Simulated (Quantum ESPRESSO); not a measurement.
System: HgS (space group P3_221).

Computed with Quantum ESPRESSO 7.5: plane-wave DFT, no spin polarisation; energies at scaled volumes of the given cell, shape and fractions fixed, counted from the fit's minimum, third-order Birch-Murnaghan fit. All runs: no spin polarisation.

k mesh 8×8×3; occupations Fermi–Dirac; smearing width 0.05 eV; wave cutoff 612.3 eV; density cutoff 4898 eV.

Settings that differ: PBEsol: potentials GBRV-1.5-PBEsol; LDA: potentials GBRV-1.5-LDA.

Describe the result: the energy against volume, with one curve for each functional. The cases: PBEsol; LDA.

The fitted equilibrium volumes, smallest first, are LDA 23.027, PBEsol 23.766 Å³/atom. The fitted bulk moduli, smallest first, are PBEsol 65.9, LDA 73.6 GPa.

PBEsol:
| volume (Å³/atom) | energy (meV/atom) |
| --- | --- |
| 22.14 | 26.53 |
| 22.61 | 12.86 |
| 23.08 | 4.35 |
| 23.55 | 0.42 |
| 24.02 | 0.54 |
| 24.49 | 4.28 |
| 24.96 | 11.21 |

LDA:
| volume (Å³/atom) | energy (meV/atom) |
| --- | --- |
| 22.14 | 8.57 |
| 22.61 | 1.82 |
| 23.08 | 0.02 |
| 23.55 | 2.61 |
| 24.02 | 9.05 |
| 24.49 | 18.91 |
| 24.96 | 31.81 |

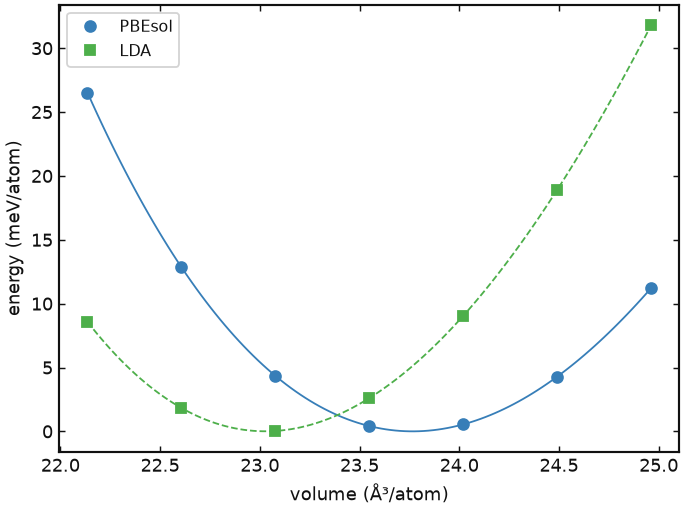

Limits of the calculation: spin-orbit coupling left out, heavy elements; shape and atomic fractions are frozen while scaling, which makes layered, chain and framework solids too stiff.

Wall time of the runs with 6 atoms in the input: PBEsol single point (7 runs), 55 to 62 s each; LDA single point (7 runs), 62 to 77 s each; PBEsol equation of state, 6.7 min; LDA equation of state, 8.2 min. They ran on 2 MPI ranks of Arm Neoverse V2 or Intel Xeon Platinum 8488C (Sapphire Rapids). Each time covers all that its run computed. The hosts were shared, so the times are rough.
